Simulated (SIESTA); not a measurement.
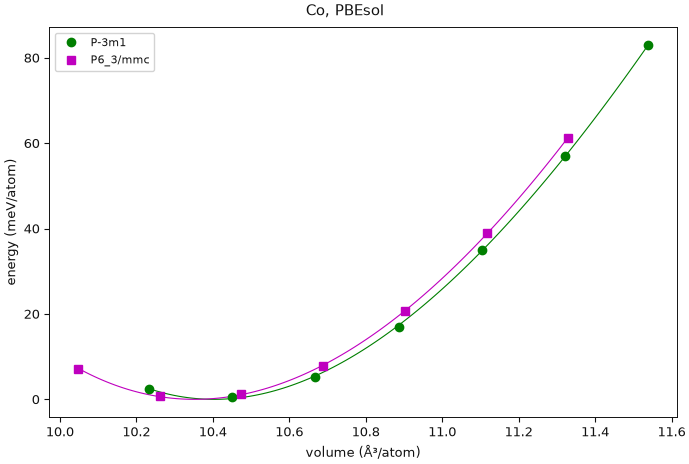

The plot gives the computed energy against volume, with one curve for each structure, for Co. Each energy curve has its own zero, so the curves don't rank the structures.

Computed with SIESTA 5.4.2: DFT in numerical atomic orbitals with pseudopotentials, collinear spins; energies at scaled volumes of the given cell, shape and fractions fixed, counted from the fit's minimum, third-order Birch-Murnaghan fit. Level: PBEsol, collinear spin.

occupations Fermi–Dirac; smearing width 0.05 eV; potentials PseudoDojo 0.4 standard, converted to PSML, two zetas on semicore shells.

Settings that differ: P-3m1: k mesh 9×9×5; P6_3/mmc: k mesh 9×9×3.

### Order the curves by fitted equilibrium volume, smallest first.

P6_3/mmc 10.352, P-3m1 10.403 Å³/atom.

### Order the curves by fitted bulk modulus, smallest first.

P6_3/mmc 247.7, P-3m1 277.5 GPa.

Caveats: mulliken charges mean little with such far-reaching orbitals; short basis over semicore shells; the atomic fractions, and in a volume scan the shape, are frozen while scaling, which makes layered, chain and framework solids too stiff.

Run times: of two timed runs behind this (PBEsol equation of state; inputs of 2 to 4 atoms), the shorter took 9.1 min of wall time and the longer 23 min, on one thread of AMD EPYC 7R43 (Zen 3) or Arm Neoverse V1. The hosts were shared, so the times are rough.
